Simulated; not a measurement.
System: TiAl, space group Pm-3m (No. 221).

Starting cell:
```
CELL_PARAMETERS angstrom
-3.15647 3.15647 3.15647
3.15647 -3.15647 3.15647
3.15647 3.15647 -3.15647
ATOMIC_POSITIONS crystal
Ti 0.00000 0.50000 0.50000
Ti 0.50000 0.00000 0.50000
Ti 0.50000 0.50000 0.00000
Ti 0.00000 0.00000 0.00000
Al 0.50000 0.50000 0.50000
Al 0.00000 0.00000 0.50000
Al 0.00000 0.50000 0.00000
Al 0.50000 0.00000 0.00000
```

How it was computed, with an electronic-structure code: one atom of a crystal moved along a line, all else fixed, by plane-wave density functional theory with PAW datasets, free energies less that of the undisturbed cell; scalar-relativistic. Level: PBEsol, no spin polarisation.

wave cutoff 420 eV; k mesh 14×14×14; occupations Gaussian; smearing width 0.15 eV; k shift (0, 0, 0) (mesh steps); start relaxed; moved atom 5; direction (0.5774, −0.5774, −0.5774) (Cartesian unit vector).

What does the calculation give for the energy change and force along the direction (sum over moved atoms) against displacement? The displacement takes the values −0.20, −0.12, −0.04, 0.00, 0.08, 0.16 Å.

The energy rises on both sides of the starting structure, which is therefore the lowest of these points. The energy change is 0.1457 eV/cell at displacement −0.20 Å and 0.0925 eV/cell at 0.16 Å; the lowest computed point is at displacement 0.00 Å (0.0000 eV/cell). The force along the direction (sum over moved atoms) falls from 1.49 eV/Å at displacement −0.20 Å to −1.17 eV/Å at 0.16 Å, and changes sign near 0.00 Å.

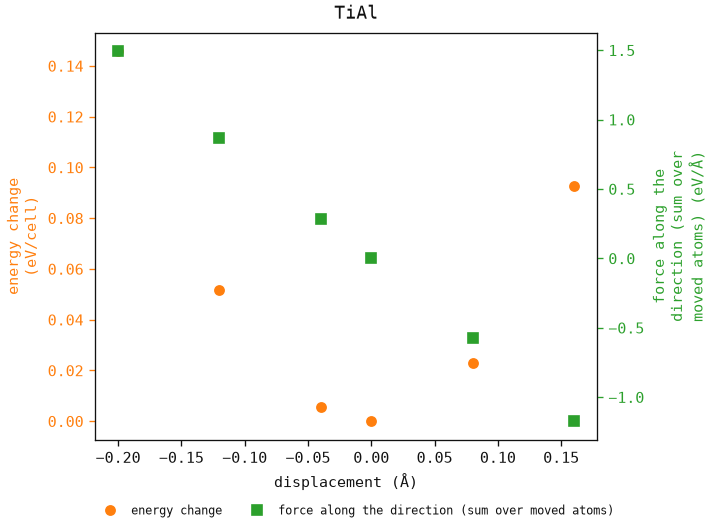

Timing: 6 of the runs behind this (PBEsol single point; inputs of 8 atoms) took 10 to 44 s of wall time each (median 43 s), on one thread of AMD EPYC 9R45 (Zen 5). Launch command: `dft run input.yaml --threads 1 --pin off --max-ram 2560MiB --backend cpu --events-out ev --progress --plain --runs-dir out`. The hosts were shared, so the times are rough. The program was a development build.
